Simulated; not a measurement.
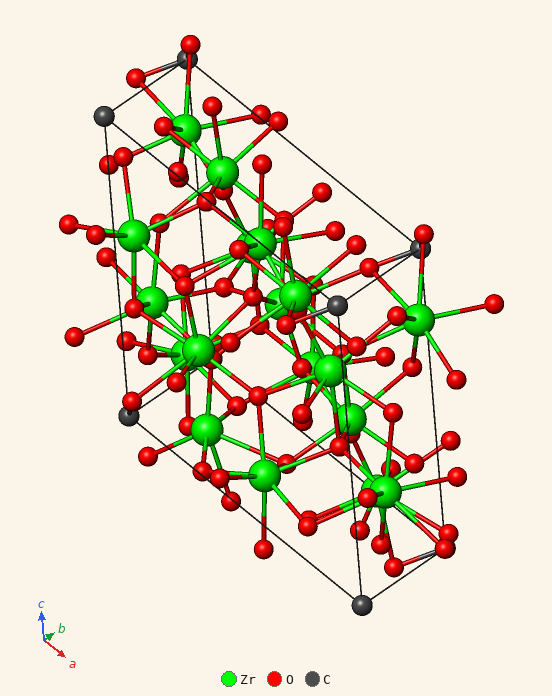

A ball-and-stick rendering, viewed slightly off an axis. The frame is the simulation cell; atoms at its boundary are shown with their periodic copies. A few atoms beyond the faces are included. Cell: a = 8.979 Å, b = 8.979 Å, c = 8.979 Å, α = 107.28°, β = 110.35°, γ = 110.81°.

- Chemical formula Zr16CO32.
- The atoms as placed leave only P1.
- Cell content 16 Zr, 1 C, 32 O; Z = 1.

Starting structure: a structure listed in the Materials Project, repeated into a supercell with a point defect put in. The atoms were relaxed in a fixed cell with DFT PBE, scalar-relativistic, plane waves, PAW.

Run time: the PBE relaxation behind this took 8.7 min of wall time on 4 threads of Intel Xeon Platinum 8375C (Ice Lake). Shared host; development build.
